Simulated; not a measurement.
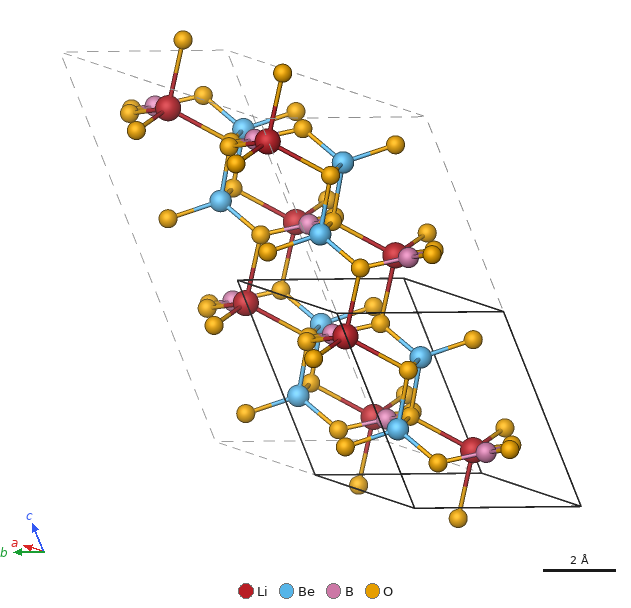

Shown here is a ball-and-stick view of the crystal, taken from a general direction. A block of 2×1×2 cells is shown, with one conventional unit cell in solid outline. Some neighbours outside the box are added. Cell: a = 4.626 Å, b = 4.686 Å, c = 5.894 Å, α = 68.22°, β = 72.01°, γ = 61.02°.

The material is LiBeBO₃. The structure has P-1 (No. 2) symmetry and a primitive triclinic lattice. Content of the cell: 2 Li, 2 Be, 2 B, 6 O (Z = 2). Around each Li lie four O in a distorted tetrahedral arrangement at about 1.9 to 2.0 Å. Each Be atom has four O in a distorted tetrahedral arrangement at about 1.6 to 1.7 Å around it. The coordination shell of B holds three O in a trigonal planar arrangement at about 1.4 Å. O takes three kinds of site: 2i with two Li, one Be and one B (about 2.0 Å to Li, 1.6 Å to Be, 1.4 Å to B); 2i with one Li, one Be and one B (about 1.9 Å to Li, 1.6 Å to Be, 1.4 Å to B); 2i with two Be, one Li and one B (about 1.7 Å to Be, 2.0 Å to Li, 1.4 Å to B). With all bonds counted the structure is a three-dimensional framework. Leaving out the bonds to Li, what remains is BeBO3 layers parallel to (001).

Origin of the cell: a measured structure from the Crystallography Open Database. Earlier steps of the study may have refined or changed the cell and positions. A calculation with the program used it as input.

The run behind this (12 atoms in its input) took 20 s of wall time on one thread of Intel Xeon Platinum 8259CL (Skylake/Cascade Lake). Launch command: `dft run input.yaml --threads 1 --pin off --max-ram 2560MiB --backend cpu --events-out ev --progress --plain --runs-dir out`. The host was shared with other jobs. The program was a development build.
